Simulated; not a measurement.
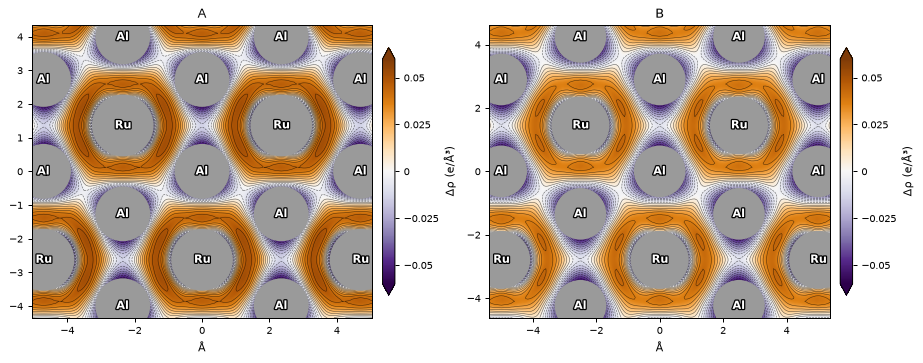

Al2Ru: deformation density on the (001) plane of the conventional cell at two volumes, with the same fractional coordinates and one colour scale. Grey discs cover the cores.

Space group Fddd. The cell comes from a database of computed structures, not from a measurement.

All numbers below come from an electronic-structure code, DFT PBE, scalar-relativistic, plane waves, PAW.

> How do the two volumes compare, and how does the bonding charge respond?

B is the larger cell: B has 120 % of the volume of A.
From A to B, Al–Ru goes from 2.57 to 2.73 Å, and Δρ at its midpoint from +0.06 to +0.05 e/Å³.
The pressure is 4 GPa in A and −19 GPa in B.
The rearranged charge is 0.23 e an atom in A and 0.23 e in B.

Run times: of two timed runs behind this (inputs of 6 atoms), the shorter took 79 s of wall time and the longer 80 s, on 2 threads of Arm Neoverse N1. The hosts were shared with other jobs. The program was a development build.
